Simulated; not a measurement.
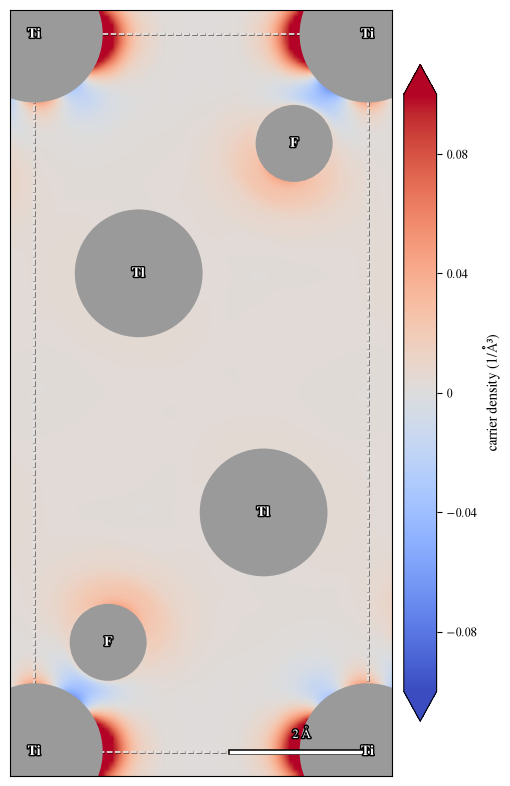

*TiTl$_{2}$F$_{6}$. Where the extra electron sits when 0.5 electron is added to the 9-atom cell of the calculation (uniform compensating background, atoms fixed); the change of density for each carrier, counted positive where the carrier is: a map on the (110) plane of the conventional cell, with grey discs over the atomic cores. Cores are masked to 1.0 Å (Ti), 0.9 Å (Tl) and 0.6 Å (F).*

Space group P-3m1; the calculation finds a residual pressure of about 4 GPa at this fixed cell. Effective Hubbard U: 4.0 eV on Ti d. The cell comes from a database of computed structures, not from a measurement.

These are results of DFT PBE+U, scalar-relativistic, plane waves, PAW, not measurements.

Core electrons are frozen (PAW), so the fields are smoothed inside the atomic spheres.

```
CELL_PARAMETERS angstrom
5.91908 0.00000 0.00000
-2.95954 5.12607 0.00000
0.00000 0.00000 4.76419
ATOMIC_POSITIONS crystal
Ti 0.00000 0.00000 0.00000
Tl 0.66667 0.33333 0.31259
Tl 0.33333 0.66667 0.68741
F 0.84779 0.15221 0.77892
F 0.84779 0.69558 0.77892
F 0.30442 0.15221 0.77892
F 0.15221 0.84779 0.22108
F 0.15221 0.30442 0.22108
F 0.69558 0.84779 0.22108
```

**On which atoms does the carrier sit?**

Summed over atomic cells sized by the Bader volumes, the added electron divides as F about 55 %, Ti about 25 % and Tl about 20 %; the most favoured element is Ti, which fills less than 10 % of the volume.
Over the whole cell, outside the cores, it is densest at the edge of the masked core of Ti.
Screening moves a further 0.1 e the other way for each carrier.
These are shares of the net change, screening included; the states that take the carrier can be more concentrated.

Two timed runs behind this (inputs of 9 atoms) needed 75 s of wall time each, on 2 threads of Arm Neoverse N1. Launch command: `dft run input.yaml --threads 2 --pin off --max-ram 4096MiB --backend cpu --events-out ev --progress --plain --runs-dir out`. The hosts were shared, and the program was a development build.
